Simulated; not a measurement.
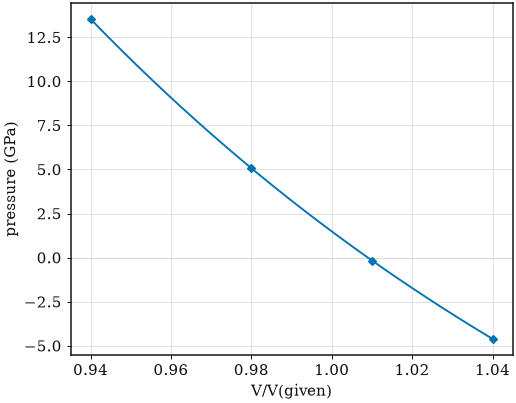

The picture above shows the pressure against V/V(given).

Computed with an electronic-structure code: periodic Kohn-Sham DFT of a crystal at fixed atoms, scaled to the stated factor times the given cell; pressure positive in compression, energy less spherical unpolarised free atoms. Level: PBE.

For which of these solids was it computed?
A. MgTe, P6_3mc (No. 186), 33.0 Å³/atom
B. BaTiO₃, Pm-3m (No. 221), 12.9 Å³/atom
C. NbC, Fm-3m (No. 225), 10.6 Å³/atom

B, BaTiO₃: pressure from −4.6 GPa to 13.5 GPa. The others give: MgTe, pressure from −0.445 GPa to 3.455 GPa; NbC, pressure from −0.2 GPa to 46.0 GPa.

For BaTiO₃, limits of the calculation: field gradient without spin-orbit coupling on heavy atoms; no spin-orbit coupling on heavy atoms.

For MgTe, limits of the calculation: field gradient without spin-orbit coupling on heavy atoms; no spin-orbit coupling on heavy atoms; the atomic fractions, and in a volume scan the shape, are frozen while scaling, which makes layered, chain and framework solids too stiff.

Time and hardware: 17 timed runs behind this (inputs of 2 to 5 atoms) took 2 to 48 s of wall time each (median 15 s), on 1 to 2 threads of various Arm Neoverse and Intel Xeon processors. The hosts were shared, so the times are rough. The program was a development build.
